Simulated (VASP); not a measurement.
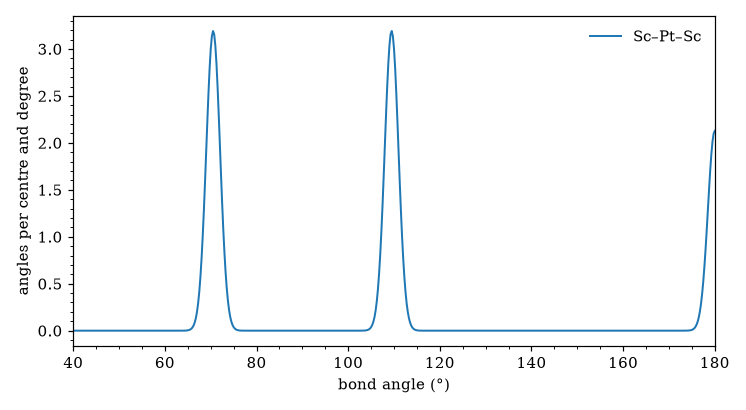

Bond-angle distributions computed from the structure of ScPt; each angle is a Gaussian of σ = 1.5°. Bonds counted: Pt–Sc up to 3.17 Å. It is based on an entry of the Crystallography Open Database, as set up for an electronic-structure calculation.

Give the groups of angles for each curve.

Answer. Sc–Pt–Sc: 71° (12 per centre); 109° (12 per centre); 180° (4 per centre)

What coordination geometry do the angles point to, counting the bonds named above alone?

Answer. Pt has 8 Sc neighbours in a cubic arrangement.

The structure has space group Pm-3m (No. 221); other forms of this composition would give other results.

Timing: the PBE single point behind this (2 atoms in its input) needed 18 s of wall time on one MPI rank of Intel Xeon Platinum 8559C (Emerald Rapids). The command was `mpirun -np 1 vasp_std > vasp.out`. The host was shared with other jobs.
